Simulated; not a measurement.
Start from this file.

```cif
data_structure
_symmetry_space_group_name_H-M 'P 1'
_symmetry_Int_Tables_number 1
_cell_length_a 3.9847
_cell_length_b 3.9847
_cell_length_c 3.9847
_cell_angle_alpha 90.000
_cell_angle_beta 90.000
_cell_angle_gamma 90.000
_cell_volume 63.27
loop_
_atom_site_label
_atom_site_type_symbol
_atom_site_fract_x
_atom_site_fract_y
_atom_site_fract_z
_atom_site_occupancy
Au1 Au 0.00000 0.00000 0.00000 1
Au2 Au 0.00000 0.50000 0.50000 1
Au3 Au 0.50000 0.00000 0.50000 1
Au4 Au 0.50000 0.50000 0.00000 1
```

What crystal do these data define?

Answer. The element is gold. The structure has Fm-3m (No. 225) symmetry and a face-centred cubic lattice. The structure is of the kind named face-centred cubic (Cu type). The cell holds four atoms. Each Au is bonded to twelve Au in a cuboctahedral arrangement at 2.82 Å. The bonds build a three-dimensional framework.

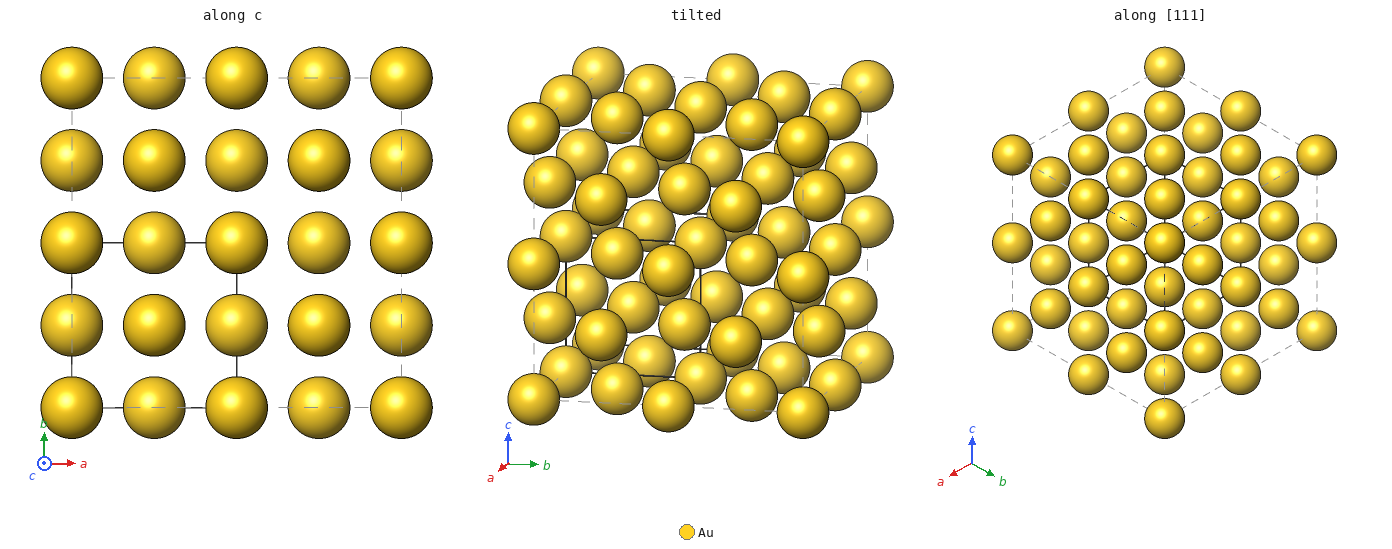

Crystal structure, spheres-only style, seen along the c axis, slightly off an axis and along [111]. Solid lines give the conventional unit cell, repeated here 2×2×2 times.

The model was built from a structure based on an entry of the Crystallography Open Database. The cell was then strained or its atoms displaced on purpose. A calculation with the program used it as input.

At this level of theory the cell isn't at rest (compressed, at 26 GPa), so its distances can differ from those at equilibrium, the more so the softer the solid.

Run time: a run of the PBE single point behind this took 2.1 s (wall time) on one thread of Intel Xeon Platinum 8488C (Sapphire Rapids). Command: `dft run input.yaml --threads 1 --pin off --max-ram 2560MiB --backend cpu --events-out ev --progress --plain --runs-dir out`. The host was shared with other jobs. The program was a development build.
